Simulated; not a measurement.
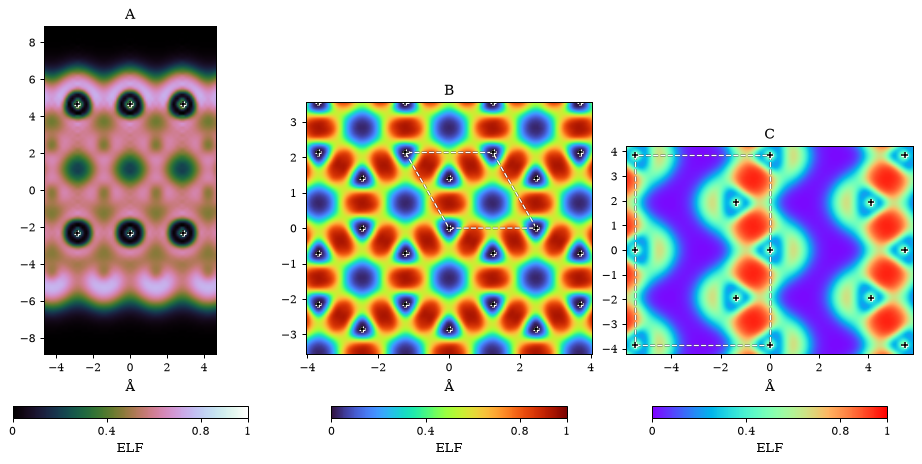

The ELF of 3 systems, each on a plane through atoms (crosses mark nuclei in the plane).

The calculation used an electronic-structure code, DFT PBE, scalar-relativistic, plane waves, PAW.

System 1: Si, the (101) plane of the conventional cell. Space group Fd-3m.

```cif
data_structure
_symmetry_space_group_name_H-M 'P 1'
_symmetry_Int_Tables_number 1
_cell_length_a 5.4698
_cell_length_b 5.4698
_cell_length_c 5.4698
_cell_angle_alpha 90.000
_cell_angle_beta 90.000
_cell_angle_gamma 90.000
_cell_volume 163.65
loop_
_atom_site_label
_atom_site_type_symbol
_atom_site_fract_x
_atom_site_fract_y
_atom_site_fract_z
_atom_site_occupancy
Si1 Si 0.00000 0.00000 0.00000 1
Si2 Si 0.50000 0.50000 0.00000 1
Si3 Si 0.50000 0.00000 0.50000 1
Si4 Si 0.00000 0.50000 0.50000 1
Si5 Si 0.25000 0.25000 0.25000 1
Si6 Si 0.75000 0.75000 0.25000 1
Si7 Si 0.75000 0.25000 0.75000 1
Si8 Si 0.25000 0.75000 0.75000 1
```

System 2: Al (slab), the (100) plane of the calculation cell, a cut from vacuum to vacuum. Computed without spin polarisation.

```
CELL_PARAMETERS angstrom
2.85715 0.00000 0.00000
-1.42858 2.47437 0.00000
0.00000 0.00000 31.33142
ATOMIC_POSITIONS crystal
Al 0.66667 0.33333 0.35109
Al 0.33333 0.66667 0.42554
Al 0.00000 0.00000 0.50000
Al 0.66667 0.33333 0.57446
Al 0.33333 0.66667 0.64891
```

System 3: C, the (001) plane of the conventional cell. Space group R-3m; a cell that goes back to a database of computed crystals (as listed there, or changed since), not necessarily the ambient phase.

Match each panel to its system.

Panel A is system 2, Al: the plane holds Al. Al–Al (2.86 Å): the ELF peaks at about 0.65 between the atoms. Panel B is system 3, C: the plane holds C. C–C (1.42 Å): the ELF peaks at about 0.95 between the atoms; localised, covalent bonding. Panel C is system 1, Si: the plane holds Si. Si–Si (2.37 Å): the ELF peaks at about 0.95 between the atoms: localised, covalent bonding.

Wall times: PBE single point (2 runs, 2 to 5 atoms), 7.9 to 8.2 s each on 1 to 4 threads; PBE cell relaxation (2 atoms), 41 s on one thread. They ran on various AMD EPYC, Arm Neoverse and Intel Xeon processors. Launch command of the longest: `dft run input.yaml --threads 1 --pin off --max-ram 2560MiB --backend cpu --events-out ev --progress --plain --runs-dir out`. The times give a sense of scale, and aren't a controlled comparison. The hosts were shared, so the times are rough. The program was a development build.
